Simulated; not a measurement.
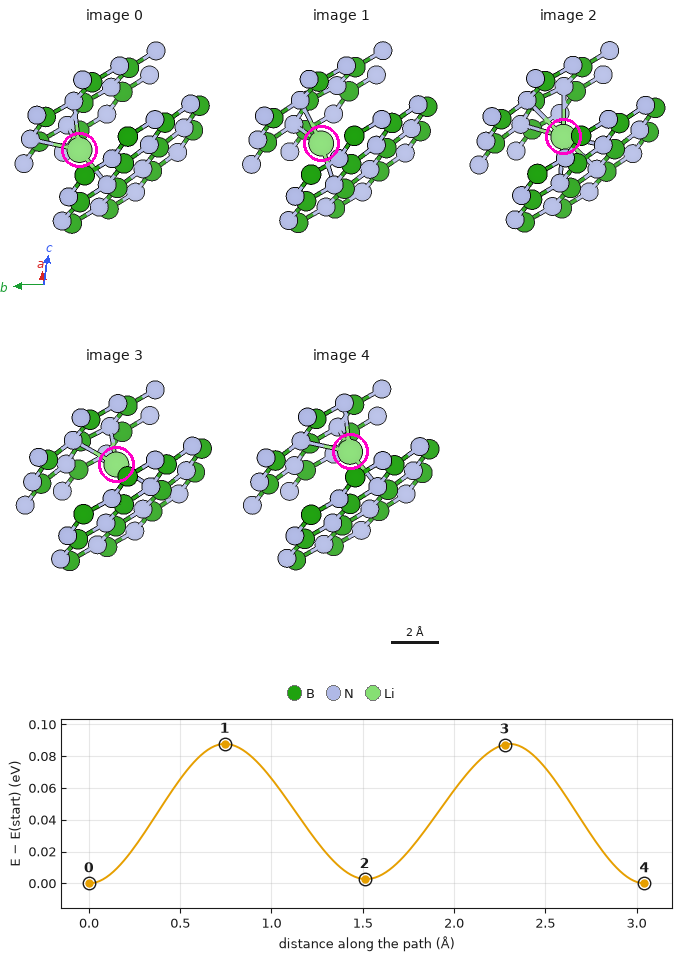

A nudged-elastic-band calculation for a defect cell of composition LiB₁₆N₁₆ (cell charge +1) (33 atoms in the cell). Images are numbered from 0 (start) to 4 (end). The picture is a ball-and-stick view of the atoms within 4.3 Å of the middle of the path, seen from a free direction. The moving atom is ringed, with any periodic copies. Bonds to atoms that aren't drawn are left out.

Theory: DFT PBE+D3(BJ), scalar-relativistic, plane waves, PAW. Settings: plane-wave cutoff 420 eV; k-point mesh 2 × 2 × 2; Gaussian smearing 0.02 eV; 3 movable images; climbing image.

**What happens along the path, and what is the barrier?**

The barrier is about 0.088 eV in both directions, with image 1 at the top; the ends have the same energy. The profile has 2 maxima (images 1, 3) with a dip at image 2 (0.003 eV), so the process runs in steps. The path has more than one stage, and so few images may leave a stage unresolved. The Li atom travels furthest, 2.51 Å from end to end, along [0 −1 1], on a path that bends up to 0.74 Å away from the straight line. At the highest image its nearest neighbour (N) is 2.00 Å away, against 1.97 Å at the start, and the surrounding atoms stand up to 0.13 Å off the mean of their end positions. The band converged in 10 iterations. The largest component of the band force went from 3.1 to 0.013 eV/Å. The climbing image converged on the top of the path. Its curvatures weren't checked.

Limits of the set-up: the periodic images lie only 6.7 Å apart, so the values are limited by the cell's size; the cell is charged, on a uniform background, and energies carry no finite-size correction.

The run took 2.6 min on 4 threads of Arm Neoverse V1 (shared host), peak memory 1.2 GiB.
